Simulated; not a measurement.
**GaSe (R3m): Berry-phase polarisation, by script**

Wanted for GaSe (R3m): a Berry-phase polarisation.

Program: an electronic-structure code through its Python package. Level of theory: DFT LDA, plane waves, PAW. These are calculated values, not measurements.

## (1) The structure

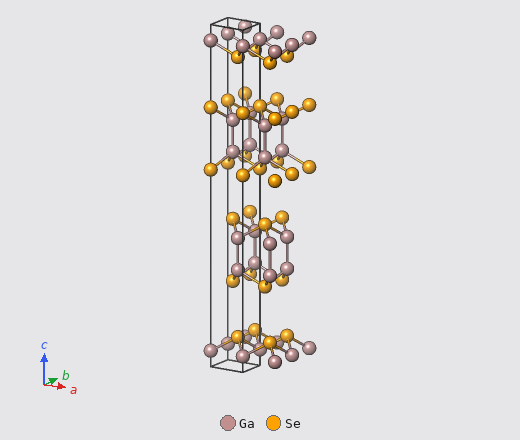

The structure that the script starts from, seen slightly off an axis (gallium pink, selenium orange). 2×2×1 cells are drawn. The cell is the conventional one. Atoms on cell faces are repeated.

The script holds or builds the structure itself.

## (2) The code

berry_gase.py reads:

```python
"""Change of polarisation in GaSe when one atom moves."""

import warnings

import dft as az
import numpy as np
from pymatgen.core import Lattice, Structure
from pymatgen.io.ase import AseAtomsAdaptor

warnings.simplefilter("ignore", az.DeckWarning)

pmg_structure = Structure(
    Lattice([[1.88709, 1.089512, 8.704699], [-1.88709, 1.089512, 8.704699], [0.0, -2.179024, 8.704699]]),
    ["Ga", "Ga", "Se", "Se"],
    [
        [0.953187, 0.953187, 0.953187],
        [0.04646, 0.04646, 0.04646],
        [0.242328, 0.242328, 0.242328],
        [0.424025, 0.424025, 0.424025],
    ],
)
structure = az.Crystal.from_ase(AseAtomsAdaptor.get_atoms(pmg_structure))

def polarisation(structure):
    return (
        structure.calculation()
        .functional("lda")
        .kpoints(6)
        .occupations("fixed")
        .polarization()
        .run()
        .polarization()
    )


vectors = np.array(structure.lattice.vectors)
shifted = structure.move(0, to=np.array(structure.sites[0].position) + 0.03 * np.linalg.inv(vectors)[2])
before, after = polarisation(structure), polarisation(shifted)
for label, p in (("as typed", before), ("shifted", after)):
    print(label, "reduced polarisation:", [round(axis.reduced, 4) for axis in p.axes], "modulo", p.modulus)
# take the change on the nearest branch, then turn it into a dipole per cell
change = np.array([b.reduced - a.reduced for a, b in zip(before.axes, after.axes)])
change -= before.modulus * np.round(change / before.modulus)
dipole = change @ vectors
print("dipole change (e A):", np.round(dipole, 4) + 0.0)
print("column of the Born charge of", structure.sites[0].symbol, "for a shift along z:", np.round(dipole / 0.03, 2) + 0.0)
```

## (3) What the engine is handed

The engine receives this input (first run):

```yaml
crystal:
  lattice:
    - [1.88709, 1.089512, 8.704699]
    - [-1.88709, 1.089512, 8.704699]
    - [0.0, -2.179024, 8.704699]
  atoms:
    - { symbol: Ga, position: [0.9531869999999999, 0.9531869999999999, 0.9531869999999999] }
    - { symbol: Ga, position: [0.04646000000000001, 0.04646000000000001, 0.04646000000000001] }
    - { symbol: Se, position: [0.242328, 0.242328, 0.242328] }
    - { symbol: Se, position: [0.424025, 0.424025, 0.424025] }
kpoints:
  mp_grid:
    grid: [6, 6, 6]
hamiltonian:
  xc: lda
scf:
  occupations:
    method: fixed
output:
  polarization: {}
```

## (4) Launch

Started as:

```sh
$ python berry_gase.py
```

Output:

```text
as typed reduced polarisation: [23.6666, 23.6666, 23.6666] modulo 1
shifted reduced polarisation: [23.6673, 23.6673, 23.6673] modulo 1
dipole change (e A): [0.     0.     0.0191]
column of the Born charge of Ga for a shift along z: [0.   0.   0.64]
```

It took 26 s on 1 thread of Intel Xeon 6975P-C (Granite Rapids), shared host; peak memory 0.68 GiB.

## (5) What changed from run to run

The engine's inputs for the other runs:

Run 2, against run 1:

```diff
@@ -7 +7 @@
-    - { symbol: Ga, position: [0.9531869999999999, 0.9531869999999999, 0.9531869999999999] }
+    - { symbol: Ga, position: [0.9543358048007173, 0.9543358048007173, 0.9543358048007173] }
```

Lines on the test bed's own set-up are left out of the output.

## (6) What each run gave

From the records of these 2 runs:

```tsv
run	shift of atom 1 from run 1 (Å)	energy from run 1 (meV/atom)	gap on the mesh (eV)	SCF cycles	CPU time (s)
1	0.000	0.00	1.11	7	12
2	0.030	1.45	1.17	7	13
```

## (7) What came out

```
                   quantity         value
Born charge of Ga, column z  0, 0, 0.64 e
              runs compared             2
```

In words: Both runs converged. This cell is a computed structure, which may not be the phase found in nature. Polarisation is defined up to a quantum, so only the change along a continuous path has meaning.
